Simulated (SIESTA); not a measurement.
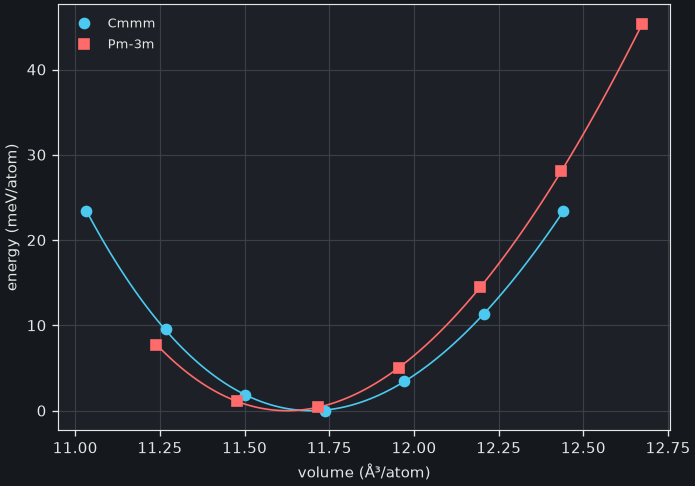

The plot gives the computed energy against volume, with one curve for each structure, for AlNi. Each energy curve has its own zero, so the curves don't rank the structures.

Calculation (SIESTA 5.4.2): DFT in numerical atomic orbitals with pseudopotentials, collinear spins; energies at scaled volumes of the given cell, shape and fractions fixed, counted from the fit's minimum, third-order Birch-Murnaghan fit. Level: PBEsol, collinear spin.

- occupations: Fermi–Dirac
- smearing width: 0.05 eV
- potentials: PseudoDojo 0.4 standard, converted to PSML, two zetas on semicore shells

Settings that differ: Cmmm: k mesh 10×10×9; Pm-3m: k mesh 7×7×7.

Give the values behind the plot as a table.

Cmmm:
| volume (Å³/atom) | energy (meV/atom) |
| --- | --- |
| 11.03 | 23.43 |
| 11.27 | 9.55 |
| 11.50 | 1.79 |
| 11.74 | 0.00 |
| 11.97 | 3.49 |
| 12.21 | 11.38 |
| 12.44 | 23.37 |

Pm-3m:
| volume (Å³/atom) | energy (meV/atom) |
| --- | --- |
| 11.24 | 7.75 |
| 11.48 | 1.19 |
| 11.72 | 0.38 |
| 11.96 | 4.98 |
| 12.20 | 14.52 |
| 12.43 | 28.16 |
| 12.67 | 45.32 |

Caveats: mulliken charges of long orbitals; short basis over semicore shells; the atomic fractions, and in a volume scan the shape, are frozen while scaling, which makes layered, chain and framework solids too stiff.

Of two timed runs behind this (PBEsol equation of state; inputs of 2 atoms), the shorter needed 25 min of wall time and the longer 29 min, on one thread of Arm Neoverse V1 or Intel Xeon 6975P-C (Granite Rapids). The hosts were shared with other jobs, which can slow a run.
